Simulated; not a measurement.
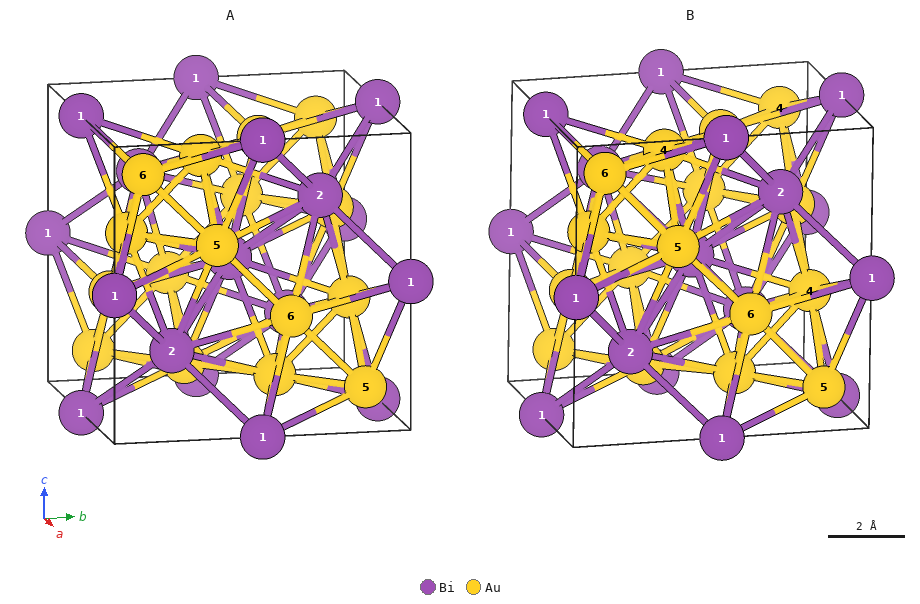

Two geometries of a crystal of BiAu₂ (built on the BiAu2-type type): one is the relaxed structure, the other was perturbed away from it. A ball-and-stick model of the conventional cell (4 times the calculation's cell), seen slightly off an axis. Lengths and directions refer to the drawn axes.

Method: DFT PBE, scalar-relativistic, plane waves, PAW. Set-up: plane-wave cutoff 420 eV; k-point mesh 6 × 6 × 6; occupations gaussian; smearing width 0.05 eV; no spin polarisation.

Which is the distorted one, and what does the distortion cost?

Structure B is the perturbed one. The cell is strained by +2.7 % along [2 −2 −3], −0.4 % roughly along [2 1 0], −1.5 % along [1 −2 2] (volume +0.7 %) and atoms are displaced by up to 0.07 Å (root mean square over those that move 0.06 Å) relative to the cell. No relaxation follows. Some distances before and after: Au–Au 2.858 → 2.755 to 2.999 Å, Au–Bi 3.352 → 3.238 to 3.461 Å, Bi–Bi 3.501 → 3.419 to 3.574 Å. The space group (tolerance 0.01 Å) goes from Fd-3m (No. 227) to P1 (No. 1). It costs 11.4 meV per atom. The pressure goes from 0.0 to −0.2 GPa. The principal stresses (compression positive) are 0.6 GPa along [2 −1 3], 0.2 GPa along [2 3 0], −1.4 GPa along [3 −2 −3]. The largest forces, 0.47 eV/Å, act on 2 Au atoms of the calculation's cell. The forces mostly point back along the displacements (cosine −0.76).

Of two timed runs behind this (PBE single point; inputs of 6 atoms), the shorter took 1.6 s of wall time and the longer 17 s, on 4 threads of Arm Neoverse V2. Launch command: `dft run input.yaml --threads 4 --pin off --max-ram 7168MiB --backend cpu --events-out ev --progress --plain --runs-dir out`. The hosts were shared with other jobs. The program was a development build.
